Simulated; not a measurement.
# CeTe (Fm-3m): settings compared

One crystal, CeTe, is run at these levels: PBEsol, PBE; tasks: single point.

Program: an electronic-structure code. These are calculated values, not measurements. Logs are shortened: lines on timing, memory, paths and dates and some standing lists are left out, and cuts for length are marked.

### 1 Starting point

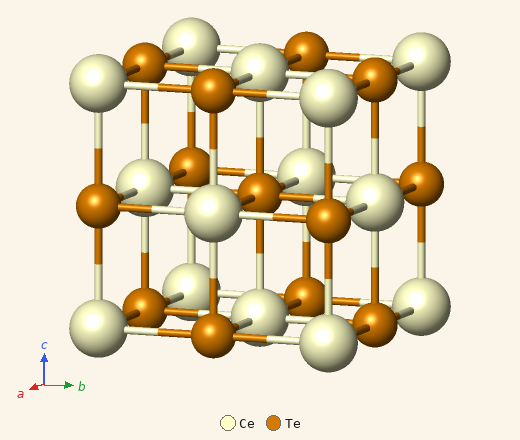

The structure, seen slightly off an axis (cerium light yellow, tellurium orange).

### 2 Single point, PBEsol, collinear spin, ferromagnetic start

input.yaml

```yaml
crystal:
  lattice:
    - [0.0, 3.173, 3.173]
    - [3.173, 0.0, 3.173]
    - [3.173, 3.173, 0.0]
  atoms:
    - { symbol: Ce, position: [0.0, 0.0, 0.0], spin: 1.0 }
    - { symbol: Te, position: [0.5, 0.5, 0.5] }
hamiltonian:
  xc: pbesol
  pseudopotentials: { kind: paw }
magnetization:
  spin_polarized: true
kpoints:
  mp_grid: { grid: [7, 7, 7] }
scf:
  occupations: { method: gaussian, width: 0.1 }
output:
  forces: true
  stress: true
  eigenvalues: true
```

Potentials or basis: built-in PAW.

Command:

```
> dft run input.yaml --threads 2 --pin off --max-ram 5632MiB --backend cpu --events-out ev --progress --plain --runs-dir out
```

The program printed:

```text
Warning: RAYON_NUM_THREADS=2 ignored (pool sized by the plan → 2); use --threads N
band count auto-derived: 24 (N_el = 28.0; filled up to band 14; 19 by the electrons, moments and atoms)
Engine: dft, aarch64-unknown-linux-gnu
Pseudopotentials: kind: paw
Pseudopotential: Ce, paw, valence charge 12, recommended cutoff 420 eV (normal), Ce.paw
Pseudopotential: Te, paw, valence charge 16, recommended cutoff 420 eV (normal), Te.paw
Functional definition: PBEsol
  exchange = pbesol_x
  correlation = pbesol_c
Crystal: 2 atoms, lattice volume = 63.891 Å³
Basis set: ecut = 420 eV, 1243 PW (Γ), exchange–correlation on 60×60×60 points (8 copies of the dense FFT grid, shifted against one another)
Bands: 24, of which v1, the nominal top of the filled ones, is band 14 counted from 1 (13 counted from 0)
Symmetry: 48 space group operations
Space group: Fm-3m (ITA 225), of the structure as read, at distance tolerance 4.0e-5 Å
Magnetic group: BNS 225.116 (UNI 1618), of the structure as read, at distance tolerance 4.0e-5 Å
k-points: 20 of 343
Non-local potential: Ce, projectors of the file, l = 0: 3, l = 1: 2, l = 2: 2, l = 3: 3
Non-local potential: Te, projectors of the file, l = 0: 2, l = 1: 2, l = 2: 2, l = 3: 2
PAW form: soft (Blöchl's): semilocal exchange-correlation on the pseudo side does not see the compensation charge
PAW frozen core: Ce, regenerated for the run's functional, and the local potential with it (the file was generated under x = pbe(κ = 0.804, μ = 0.2195149727645171), c = pbe(β = 0.06672455060314922))
PAW frozen core: Te, regenerated for the run's functional, and the local potential with it (the file was generated under x = pbe(κ = 0.804, μ = 0.2195149727645171), c = pbe(β = 0.06672455060314922))
PAW one-centre angular grid: Ce, 590 points (default); XC on 64 Gauss nodes
PAW one-centre angular grid: Te, 590 points (default); XC on 64 Gauss nodes
Initial density: superposition of atomic densities (chi_scale 0.1, normalization cell, long waves kept (reshape's long-wave potential 0.00 eV rms))
Starting moments: Σ|m| = 1 μB on 1 of 2 sites
Initial wavefunctions: pseudopotential atomic-orbital guess
Functional: x = pbesol(κ = 0.804, μ = 0.12345679012345678), c = pbesol(β = 0.046)
SCF iter   1: F=—  HF=-13389.878050 eV  |F-HF|=—  |Δ(HF+E_count)|=         —  Δρ=6.23e-2 (↑5.93e-2 ↓6.23e-2)  dr2=3.05e0  dr2_m=3.36e-1  M=0.303 μB ∫|m|=0.327 μB  β_m=0.30  ethr=3.10e-3  ⟨swp⟩=5.8  Hψ=4463  notcnv=0
Mixer restart at iter 1: flushing history
preconditioner: auto → Kerker (q_TF=auto, 2.378 Å⁻¹)  [metal: Δε(μ)=0.019 eV  Ē_g=5.620 eV  σ=0.100 eV  W_gap=0.10  n_scr=14 (ndim 8)  ℏωp=14.7 eV  f_vac=0.002  D(μ)=4.32/eV (n_scr^D=58)]
spin=Collinear: Kerker preconditioning applied to the charge; magnetization (m = ρ↑ − ρ↓) channel mixes plain (no charge-response kernel on spin).
SCF iter   2: F=—  HF=-13389.268605 eV  |F-HF|=—  |Δ(HF+E_count)|=   6.09e-1  Δρ=4.46e-2 (↑3.78e-2 ↓4.46e-2)  dr2=1.29e0  dr2_m=1.48e-1  M=0.341 μB ∫|m|=0.362 μB  β_m=0.56  ethr=3.10e-3  ⟨swp⟩=3.7  Hψ=2107  notcnv=0  defer=38
SCF iter   3: F=—  HF=-13388.773745 eV  |F-HF|=—  |Δ(HF+E_count)|=   4.95e-1  Δρ=1.73e-2 (↑1.73e-2 ↓1.29e-2)  dr2=5.08e-2  dr2_m=1.17e-1  M=0.701 μB ∫|m|=0.716 μB  β_m=0.78  ethr=3.10e-3  ⟨swp⟩=3.7  Hψ=2174  notcnv=0  defer=34
SCF iter   4: F=—  HF=-13388.868294 eV  |F-HF|=—  |Δ(HF+E_count)|=   9.45e-2  Δρ=1.38e-2 (↑1.38e-2 ↓7.04e-3)  dr2=4.55e-2  dr2_m=6.04e-2  M=0.896 μB ∫|m|=0.913 μB  β_m=0.89  ethr=1.81e-4  ⟨swp⟩=2.6  Hψ=1948  notcnv=0  defer=54
SCF iter   5: F=—  HF=-13388.975478 eV  |F-HF|=—  |Δ(HF+E_count)|=   1.07e-1  Δρ=1.53e-3 (↑9.05e-4 ↓1.53e-3)  dr2=5.79e-3  dr2_m=1.38e-4  M=1.129 μB ∫|m|=1.158 μB  β_m=0.94  ethr=1.63e-4  ⟨swp⟩=3.0  Hψ=1911  notcnv=0  defer=56
SCF iter   6: F=—  HF=-13388.980520 eV  |F-HF|=—  |Δ(HF+E_count)|=   5.04e-3  Δρ=8.42e-4 (↑6.53e-4 ↓8.42e-4)  dr2=2.49e-3  dr2_m=2.65e-5  M=1.151 μB ∫|m|=1.184 μB  β_m=0.97  ethr=2.07e-5  ⟨swp⟩=2.1  Hψ=2029  notcnv=0  defer=51
SCF iter   7: F=—  HF=-13388.982215 eV  |F-HF|=—  |Δ(HF+E_count)|=   1.70e-3  Δρ=1.83e-4 (↑1.83e-4 ↓1.53e-4)  dr2=4.24e-5  dr2_m=5.79e-6  M=1.172 μB ∫|m|=1.208 μB  β_m=0.99  ethr=8.88e-6  ⟨swp⟩=2.0  Hψ=1645  notcnv=0  defer=51
SCF iter   8: F=—  HF=-13388.983629 eV  |F-HF|=—  |Δ(HF+E_count)|=   1.41e-3  Δρ=1.02e-4 (↑9.43e-5 ↓1.02e-4)  dr2=2.09e-5  dr2_m=8.70e-7  M=1.173 μB ∫|m|=1.208 μB  β_m=0.99  ethr=1.51e-7  ⟨swp⟩=2.0  Hψ=1332  notcnv=0  defer=51
SCF iter   9: F=—  HF=-13388.983698 eV  |F-HF|=—  |Δ(HF+E_count)|=   6.91e-5  Δρ=2.94e-5 (↑2.94e-5 ↓1.10e-5)  dr2=4.61e-7  dr2_m=1.14e-7  M=1.170 μB ∫|m|=1.205 μB  β_m=1.00  ethr=7.45e-8  ⟨swp⟩=2.0  Hψ=1416  notcnv=0  defer=51
SCF iter  10: F=—  HF=-13388.983698 eV  |F-HF|=—  |Δ(HF+E_count)|=   3.34e-7  Δρ=2.67e-5 (↑2.67e-5 ↓8.27e-6)  dr2=2.69e-7  dr2_m=1.55e-7  M=1.170 μB ∫|m|=1.206 μB  β_m=1.00  ethr=1.65e-9  ⟨swp⟩=2.8  Hψ=1845  notcnv=0  defer=51
SCF iter  11: F=—  HF=-13388.983699 eV  |F-HF|=—  |Δ(HF+E_count)|=   7.42e-7  Δρ=2.49e-6 (↑2.49e-6 ↓1.39e-6)  dr2=7.35e-9  dr2_m=6.69e-10  M=1.171 μB ∫|m|=1.206 μB  β_m=1.00  ethr=9.60e-10  ⟨swp⟩=2.0  Hψ=1413  notcnv=0  defer=51
iter 12 did not close the SCF: its close was put off for a magnetic moment that had not settled (scf_convergence_deferred on its scf_iter line)
SCF iter  12: F=-13388.983699 eV  HF=-13388.983699 eV  |F-HF|=1.13e-8  |Δ(HF+E_count)|=   8.90e-9  Δρ=5.13e-6 (↑5.13e-6 ↓8.94e-7)  dr2=1.28e-8  dr2_m=4.94e-9  M=1.171 μB ∫|m|=1.206 μB  β_m=1.00  ethr=2.62e-11  ⟨swp⟩=5.2  Hψ=3670  notcnv=0
SCF iter  13: F=-13388.983699 eV  HF=-13388.983699 eV  |F-HF|=4.69e-9  |Δ(HF+E_count)|=  4.35e-10  Δρ=2.74e-6 (↑2.74e-6 ↓2.44e-7)  dr2=5.12e-9  dr2_m=1.12e-9  M=1.171 μB ∫|m|=1.206 μB  ethr=2.62e-11  ⟨swp⟩=1.9  Hψ=2523  notcnv=0
SCF 1 converged in 13 iterations: F = -13388.983699 eV  dr2 = 5.12e-9
Symmetry: 24 space group operations
k-points: 24 of 343
Initial density: read from a saved state, or passed on in memory by an earlier SCF of this step, an earlier step, the calling program or the single point that the run made first
Starting moments: Σ|m| = 1 μB on 1 of 2 sites; this step starts from the density that it was given
Initial wavefunctions: those read from a saved state, or passed on in memory by an earlier step or the calling program
iter 1 solved again at ethr=1.83e-11 eV; its pass at ethr=3.57e-6 eV (dr2=5.12e-9 eV) is discarded
SCF iter   1: F=—  HF=-13388.983699 eV  |F-HF|=—  |Δ(HF+E_count)|=         —  Δρ=2.74e-6 (↑2.74e-6 ↓2.44e-7)  dr2=5.12e-9  dr2_m=1.12e-9  M=1.171 μB ∫|m|=1.206 μB  ethr=1.83e-11  ⟨swp⟩=1.0  Hψ=6362  notcnv=0
preconditioner: auto → Kerker (q_TF=auto, 2.378 Å⁻¹)  [metal: Δε(μ)=0.007 eV  Ē_g=10.892 eV  σ=0.100 eV  W_gap=0.04  n_scr=14 (ndim 8)  ℏωp=18.6 eV  f_vac=0.002  D(μ)=10.17/eV (n_scr^D=168)]
spin=Collinear: Kerker preconditioning applied to the charge; magnetization (m = ρ↑ − ρ↓) channel mixes plain (no charge-response kernel on spin).
SCF iter   2: F=—  HF=-13388.984457 eV  |F-HF|=—  |Δ(HF+E_count)|=   7.58e-4  Δρ=2.47e-4 (↑2.47e-4 ↓8.96e-5)  dr2=6.58e-5  dr2_m=7.09e-6  M=1.170 μB ∫|m|=1.204 μB  ethr=3.57e-6  ⟨swp⟩=1.0  Hψ=5087  notcnv=0
SCF iter   3: F=—  HF=-13388.984461 eV  |F-HF|=—  |Δ(HF+E_count)|=   3.45e-6  Δρ=3.36e-5 (↑3.36e-5 ↓8.89e-6)  dr2=1.18e-6  dr2_m=1.67e-7  M=1.172 μB ∫|m|=1.207 μB  ethr=3.65e-7  ⟨swp⟩=1.2  Hψ=2512  notcnv=0
SCF iter   4: F=-13388.984461 eV  HF=-13388.984461 eV  |F-HF|=3.02e-9  |Δ(HF+E_count)|=   6.49e-8  Δρ=2.26e-6 (↑2.26e-6 ↓1.13e-6)  dr2=4.19e-9  dr2_m=3.32e-10  M=1.172 μB ∫|m|=1.206 μB  ethr=3.57e-10  ⟨swp⟩=2.0  Hψ=2902  notcnv=0
SCF iter   5: F=-13388.984461 eV  HF=-13388.984461 eV  |F-HF|=3.03e-9  |Δ(HF+E_count)|=  6.73e-11  Δρ=2.28e-6 (↑2.28e-6 ↓1.14e-6)  dr2=4.22e-9  dr2_m=3.45e-10  M=1.172 μB ∫|m|=1.206 μB  ethr=1.50e-11  ⟨swp⟩=1.8  Hψ=3705  notcnv=0
SCF 2 converged in 5 iterations: F = -13388.984461 eV  dr2 = 4.22e-9
an SCF along what the orbitals of the run's state read of its open shells (or to have them read: on a GPU, or by another smearing), with 24 of the crystal's symmetry operations given up (24 k-points in place of 20), reached no lower state that the run goes on to. This is no proof of a minimum
Symmetry: 12 space group operations
k-points: 44 of 343
iter 1 solved again at ethr=1.83e-11 eV; its pass at ethr=3.57e-6 eV (dr2=5.12e-9 eV) is discarded
SCF iter   1: F=—  HF=-13388.983699 eV  |F-HF|=—  |Δ(HF+E_count)|=         —  Δρ=2.74e-6 (↑2.74e-6 ↓2.44e-7)  dr2=5.12e-9  dr2_m=1.12e-9  M=1.171 μB ∫|m|=1.206 μB  ethr=1.83e-11  ⟨swp⟩=1.0  Hψ=11675  notcnv=0
spin=Collinear: Kerker preconditioning applied to the charge; magnetization (m = ρ↑ − ρ↓) channel mixes plain (no charge-response kernel on spin).
SCF iter   2: F=—  HF=-13388.984300 eV  |F-HF|=—  |Δ(HF+E_count)|=   6.01e-4  Δρ=1.30e-3 (↑1.30e-3 ↓1.33e-4)  dr2=1.02e-3  dr2_m=2.30e-4  M=1.177 μB ∫|m|=1.212 μB  ethr=3.57e-6  ⟨swp⟩=1.1  Hψ=9306  notcnv=0
SCF iter   3: F=—  HF=-13388.984189 eV  |F-HF|=—  |Δ(HF+E_count)|=   1.11e-4  Δρ=2.16e-4 (↑2.16e-4 ↓4.54e-5)  dr2=2.23e-5  dr2_m=7.08e-6  M=1.168 μB ∫|m|=1.202 μB  ethr=3.57e-6  ⟨swp⟩=1.4  Hψ=4680  notcnv=0
SCF iter   4: F=—  HF=-13388.984187 eV  |F-HF|=—  |Δ(HF+E_count)|=   1.81e-6  Δρ=1.39e-5 (↑1.39e-5 ↓6.27e-6)  dr2=1.68e-7  dr2_m=1.38e-8  M=1.166 μB ∫|m|=1.201 μB  ethr=1.97e-7  ⟨swp⟩=1.1  Hψ=4588  notcnv=0
SCF iter   5: F=-13388.984187 eV  HF=-13388.984187 eV  |F-HF|=2.35e-9  |Δ(HF+E_count)|=   1.66e-9  Δρ=1.87e-6 (↑1.87e-6 ↓5.26e-7)  dr2=2.83e-9  dr2_m=4.64e-10  M=1.167 μB ∫|m|=1.201 μB  ethr=3.57e-10  ⟨swp⟩=1.6  Hψ=5335  notcnv=0
SCF iter   6: F=-13388.984187 eV  HF=-13388.984187 eV  |F-HF|=2.27e-9  |Δ(HF+E_count)|=  5.46e-11  Δρ=1.85e-6 (↑1.85e-6 ↓5.28e-7)  dr2=2.73e-9  dr2_m=4.64e-10  M=1.167 μB ∫|m|=1.201 μB  ethr=1.01e-11  ⟨swp⟩=1.3  Hψ=6470  notcnv=0
SCF 3 converged in 6 iterations: F = -13388.984187 eV  dr2 = 2.73e-9
an SCF along what the orbitals of the run's state read of its open shells (or to have them read: on a GPU, or by another smearing), with 36 of the crystal's symmetry operations given up (44 k-points in place of 20), reached no lower state that the run goes on to. This is no proof of a minimum
SCF converged after 13 iterations
Magnetization: 1.1709 μB (14.5854 up, 13.4146 down)
Absolute magnetization: 1.2067 μB (∫|ρ↑−ρ↓|, with the PAW one-centre terms)
Spin contamination: 0.0062 ħ² per cell (⟨S²⟩ above its minimum at these occupations)
Per-site moments (μB) at R_I (Å): [(0.9996274380078224, 1.3088625), (-0.01345517978645012, 1.3088625)]
Free energy (F): -13388.983699 eV
Harris-Foulkes:  -13388.983699 eV  (|F-HF|=4.69e-9)
Internal energy: -13388.932837 eV  (E = F + TS)
E sigma→0 (E₀):  -13388.958268 eV
Entropy (-TS):   -0.050862 eV (-25.431 meV/atom)
Fermi energy:    11.981081 eV
--- Per-component energies (eV) ---
  E_band       = -260.150093
  E_kinetic    = 546.788787
  E_local      = -1673.813049  (includes V_loc(G=0)·N_el)
  E_nonlocal   = -337.837082
  E_hartree    = 952.106210
  E_xc         = -342.827603
  E_vxc        = -348.527909  (∫ρ·V_xc dr)
  E_paw        = -9978.499201  (= ΣΔE_a)
  E_vpaw       = -350.974104  (= ΣTr[D̂ρ^β])
  E_aug_tail   = -0.000232  (compensation charges beyond the density's cutoff)
  E_ewald      = -2555.451779
  E_core_change = 0.601111  (= ΣΔE_core)
  E_smearing   = -0.050862  (= −TS)
  E_closure    = 0.000000  (closes the sum)
  Σ components = -13388.983699   (vs F -13388.983699, Δ=0.00e0)
--- Forces (eV/Å), atoms counted from 1 ---
  atom   1  Ce    -0.00000000     0.00000000    -0.00000000
  atom   2  Te     0.00000000     0.00000000     0.00000000
  max |Σ_I F_I| component: 2.41e-29 eV/Å
--- Stress (GPa, compression-positive) ---
       -2.378026      -0.000000       0.000000
        0.000000      -2.378026       0.000000
        0.000000       0.000000      -2.378026
  P = ⅓ Tr σ = -2.3780 GPa (-23.780 kbar)
--- Band table (eV; the first three rows and the last of 40) ---
  k-point 0 ↑: bands = ["-25.3219", "-25.3219", "-25.2973", "-25.2973", "-25.2973", "-23.1771", "-5.9354", "-5.9354", "-5.9354", "-0.3724", "9.7219", "9.7219", "9.7219", "11.9755", "11.9755", "11.9755", "12.0194", "12.2158", "12.2158", "12.2158", "12.6713", "12.6713", "12.8393", "12.8393"]
  k-point 1 ↑: bands = ["-25.3220", "-25.3220", "-25.2973", "-25.2972", "-25.2972", "-23.1733", "-6.0245", "-5.9374", "-5.9374", "-0.1681", "8.9013", "9.2876", "9.2876", "11.7425", "11.9901", "11.9901", "12.2116", "12.2176", "12.2560", "12.2560", "12.5575", "12.5575", "12.9185", "13.9495"]
  k-point 2 ↑: bands = ["-25.3222", "-25.3222", "-25.2971", "-25.2969", "-25.2969", "-23.1649", "-6.2103", "-5.9418", "-5.9418", "0.3061", "7.6059", "8.6062", "8.6062", "11.7525", "11.9974", "11.9974", "12.2010", "12.2010", "12.2216", "12.2587", "13.2226", "13.2226", "13.2714", "15.7293"]
  k-point 19 ↓: bands = ["-25.3308", "-25.3267", "-25.3010", "-25.3007", "-25.3001", "-22.6585", "-5.7779", "-5.7526", "-5.6436", "0.3724", "7.9415", "8.5088", "8.6069", "12.1674", "12.4837", "12.7203", "12.7401", "12.7639", "12.8155", "12.9035", "13.5178", "14.1503", "15.0474", "15.3615"]
```

It took 33 s on 2 threads of Arm Neoverse V1, shared host; peak memory 0.55 GiB.

Results:

| Item | Value |
| --- | --- |
| Free energy | -13388.9837 eV |
| Pressure | -2.4 GPa |
| Band gap on the k mesh | none (metal or under the smearing width) |
| Net moment | 1.17 μB per cell |
| Absolute moment | 1.21 μB per cell |
| Site moments | Ce +1.00; Te -0.01 μB |

Levels at points of the mesh, in eV from the Fermi level:
Spin up:
```csv
k point,band 12,band 13,band 14,band 15,band 16,band 17
"(0.00, 0.00, 0.00)",-2.26,-2.26,-0.01,-0.01,-0.01,0.04
```
Spin down:
```csv
k point,band 9,band 10,band 11,band 12,band 13,band 14,band 15,band 16,band 17,band 18
"(0.00, 0.00, 0.00)",-17.52,-12.33,-2.17,-2.17,-2.17,0.24,0.24,0.24,0.55,0.89
```

Caveat: the magnetic or orbital state may not be the lowest; spin-orbit coupling is left out, which moves the levels of the heavy elements; without U or exact exchange the open f shell lies at the Fermi level, which spoils levels, moments and volumes.

### 3 Single point, PBE, collinear spin, ferromagnetic start

input.yaml, as its differences from that of step 2:

```diff
@@ -9,3 +9,3 @@
 hamiltonian:
-  xc: pbesol
+  xc: pbe
   pseudopotentials: { kind: paw }
@@ -16,3 +16,3 @@
 scf:
-  occupations: { method: gaussian, width: 0.1 }
+  occupations: { method: gaussian, width: 0.05 }
 output:
```

Potentials or basis: built-in PAW.

Command:

```
> dft run input.yaml --threads 2 --pin off --max-ram 5632MiB --backend cpu --events-out ev --progress --plain --runs-dir out
```

Run time: 4.3 min. Hardware: 2 threads of Arm Neoverse V1, shared host; peak memory 1.3 GiB.

It converged, with:

- Free energy: -13558.3077 eV
- Pressure: 1.0 GPa
- Band gap on the k mesh: none (metal or under the smearing width)
- Net moment: 1.17 μB per cell
- Absolute moment: 1.21 μB per cell
- Site moments: Ce +1.03; Te -0.01 μB

Stress tensor (GPa, compression positive):
```
 1.04 -0.07 -0.07
-0.07  1.04 -0.07
-0.07 -0.07  1.04
```

Levels at points of the mesh, in eV from the Fermi level:
Spin up:
| k point | band 12 | band 13 | band 14 | band 15 | band 16 | band 17 | band 18 | band 19 |
| --- | --- | --- | --- | --- | --- | --- | --- | --- |
| (0.00, 0.00, 0.00) | -2.29 | -2.29 | -0.02 | -0.01 | 0.01 | 0.01 | 0.39 | 0.39 |
Spin down:
| k point | band 10 | band 11 | band 12 | band 13 | band 14 | band 15 | band 16 | band 17 |
| --- | --- | --- | --- | --- | --- | --- | --- | --- |
| (0.00, 0.00, 0.00) | -12.36 | -2.23 | -2.23 | -2.18 | 0.17 | 0.17 | 0.24 | 0.61 |

Caveat: the magnetic or orbital state may not be the lowest; spin-orbit coupling is left out, which moves the levels of the heavy elements; without U or exact exchange the open f shell lies at the Fermi level, which spoils levels, moments and volumes. The state reached can hang on the start; a lower one may exist.
